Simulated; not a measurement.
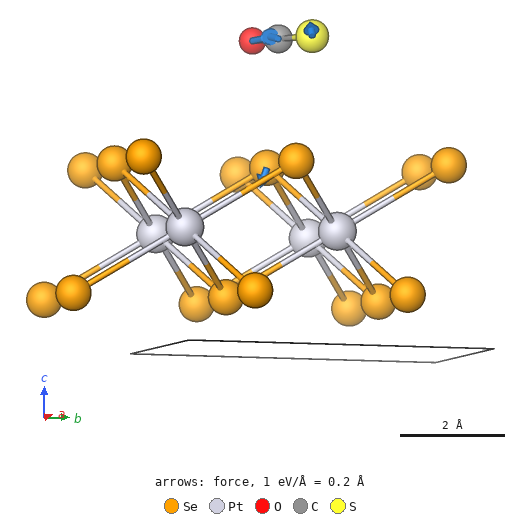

Starting geometry of a slab of composition Pt$_{4}$CSe$_{8}$SO (cut from the P-3m1 phase) with the computed forces as blue arrows. The picture is a ball-and-stick view of the cell of the calculation, outlined in the plane, without the vacuum (origin shifted), seen from a free direction.

Case: 1 COS a cell, flat, over a bridge Se-Se site. The slab is the (0 0 1) face of PtSe2 with COS on it. 4 atoms are held fixed.

Theory: DFT PBE+D3(BJ), scalar-relativistic, plane waves, PAW.

Input
```yaml
crystal:
  lattice:
    - [7.5434048737, 0.0, 0.0]
    - [-3.7717024368, 6.5327802516, 0.0]
    - [0.0, 0.0, 20.5608116858]
  atoms:
    - { symbol: Se, position: [0.3333333333, 0.1666666667, 0.3890896975] }
    - { symbol: Se, position: [0.3333333333, 0.6666666667, 0.3890896975] }
    - { symbol: Se, position: [0.8333333333, 0.1666666667, 0.3890896975] }
    - { symbol: Se, position: [0.8333333333, 0.6666666667, 0.3890896975] }
    - { symbol: Pt, position: [0.0, 0.0, 0.4517119006] }
    - { symbol: Pt, position: [0.0, 0.5, 0.4517119006] }
    - { symbol: Pt, position: [0.5, 0.0, 0.4517119006] }
    - { symbol: Pt, position: [0.5, 0.5, 0.4517119006] }
    - { symbol: Se, position: [0.1666666667, 0.3333333333, 0.5143366051] }
    - { symbol: Se, position: [0.1666666667, 0.8333333333, 0.5143366051] }
    - { symbol: Se, position: [0.6666666667, 0.3333333333, 0.5143366051] }
    - { symbol: Se, position: [0.6666666667, 0.8333333333, 0.5143366051] }
    - { symbol: O, position: [0.4166666667, 0.8333333333, 0.6368998598] }
    - { symbol: C, position: [0.5999321635, 0.883450505, 0.6368998598] }
    - { symbol: S, position: [0.8385618587, 0.9487184692, 0.6368998598] }
basis:
  ecutwfc: 420
kpoints:
  mp_grid: { grid: [3, 3, 1] }
hamiltonian:
  xc: pbe
  dispersion: d3bj
scf:
  occupations: { method: gaussian, width: 0.1 }
output:
  forces: true
  eigenvalues: true
  write_density: true
  write_potential: true
  elf: true
  volumetric_format: npy
relax:
  adjacent_minimum: "off"
  f_tol: 0.04
  max_steps: 100
  constraints: [{ sites: [0, 1, 2, 3] }]
efield:
  axis: 3
  dipole_correction: true
  ramp_width: 0.04
```

Command:
```bash
dft run input.yaml --threads 4 --pin off --max-ram 10240MiB --backend cpu --events-out ev --progress --plain --runs-dir out
```

Q: What follows when this structure is relaxed?

A: It isn't relaxed: the largest force vector, on O13, is 5.33 eV/Å. The final displacements have little in common with the starting forces (cosine between the two patterns 0.15). After 13 geometry steps the energy has fallen by 1.012 eV per cell of the calculation. The largest force component goes from 5.1 to 0.031 eV/Å. The forces were under the threshold at step 6 (counted from 0), but the run went on from there. S15 moves most: 1.78 Å at 71° to the normal (+c side). By element the largest moves are S 1.78 Å, C 1.40 Å, O 1.13 Å, Se 0.01 Å, Pt 0.01 Å. The cell doesn't change. Some distances before and after: Se12–S15 2.768 → 3.886 Å, Se12–C14 2.634 → 3.619 Å, O13–C14 1.238 → 1.168 Å, C14–S15 1.611 → 1.567 Å. The run took 5.2 min on 4 threads of Arm Neoverse V2, with other jobs on the host, peak memory 2.8 GiB.

Limits of the set-up: the periodic images lie only 7.5 Å apart, so the values are limited by the cell's size.
